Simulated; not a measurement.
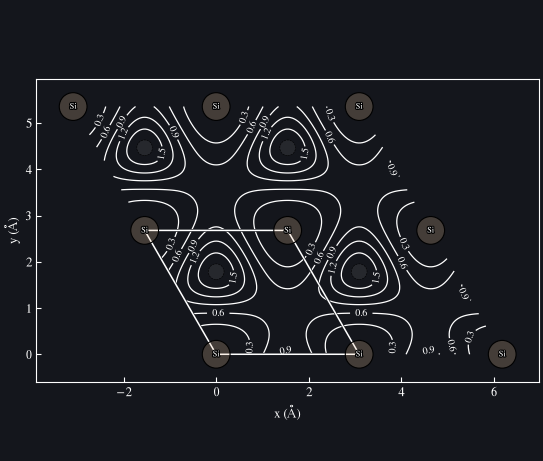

Energy landscape of Cl on a SiC(001) slab cut from the P6_3mc phase, its upper half relaxed before the scan (8 atoms of substrate and one adsorbate in a 1 × 1 cell). 
- Cl is moved over the surface cell; relaxed at each place: the height of the adsorbate's atoms; substrate rigid; the origin of the map has the adsorbate above Si8.
- Places are given modulo a cell vector. The map is drawn in real space over the plane of the surface.
- The grid has 6 × 6 points; 10 points were computed and 26 follow by symmetry.
- Energies: eV, counted from the lowest grid point.
- With one adsorbate in each 1 × 1 cell, its nearest image is 3.1 Å away, so neighbouring adsorbates interact.
- Computed with DFT PBE, scalar-relativistic, plane waves, PAW. Settings: cutoff 420 eV, k-mesh 9×9×1, gaussian smearing 0.05 eV, spin-polarised.

In the figure: contour lines labelled in eV, labelled circles for the atoms of the top layer and small ones for the second layer, the outline of one cell of the 2 × 2 shown. Between grid points the surface is interpolated. 

Question: What does the map say about the system?

Answer: The lowest grid point is at the top site over a surface Si atom, (0/6, 0/6) of the cell vectors. The highest grid point, a threefold hollow over a second-layer C atom, (2/6, 4/6) of the cell vectors, lies 1.77 eV above the lowest. On the interpolated surface the easiest way out of the lowest well to its copy in the next cell or period passes a barrier of about 0.73 eV. At the lowest point the adsorbate has 1 Si at 2.05 Å as nearest neighbours, at the highest 1 C at 2.64 Å. Its relaxed height above the top atom is 2.05 Å at the lowest and 2.07 Å at the highest point.

Time for the 10 points that were run: 19 min on 1 thread of Intel(R) Xeon(R) 6975P-C (Granite Rapids), on a shared host.

PAW datasets: the set soft_1.
